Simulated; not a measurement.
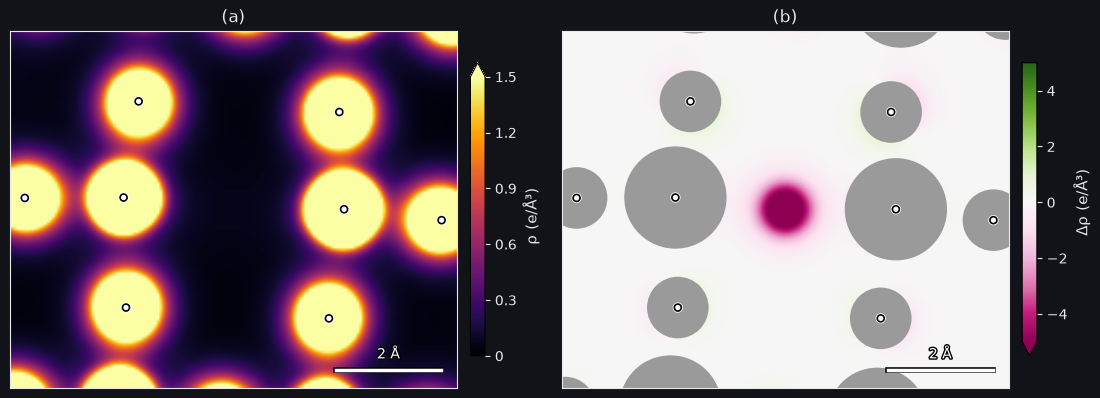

A point defect in BaTiO3, in a 40-site supercell (relaxed): (a) valence pseudo-density and (b) its difference from the perfect crystal, on a plane through the defect site (centre) and two of its neighbours; periodic copies of the defect may show near the edges. Circles mark nuclei; grey discs cover the cores in (b).

Host space group Amm2; k mesh 2×2×2, Gaussian smearing of 0.05 eV; spin-polarised. Periodic copies of the defect are only 8.0 Å apart, so its states may overlap. The defect started at one place with small seeded moments; other sites and spin states weren't tried.

Computed with DFT PBE, scalar-relativistic, plane waves, PAW.

Q: Which defect is it: a titanium vacancy, interstitial Li or an oxygen vacancy?

A: An oxygen vacancy: the site holds no atom, and the density that its bonds or shells gave is missing. Counted by group (filled d shells left out), the cell holds 6 valence electrons fewer than the perfect one, and a moment of 1.4 μB.

Run times: 3.5 min (neutral defect) and 12 s (perfect supercell), on 4 threads of Arm Neoverse V1 (shared host).
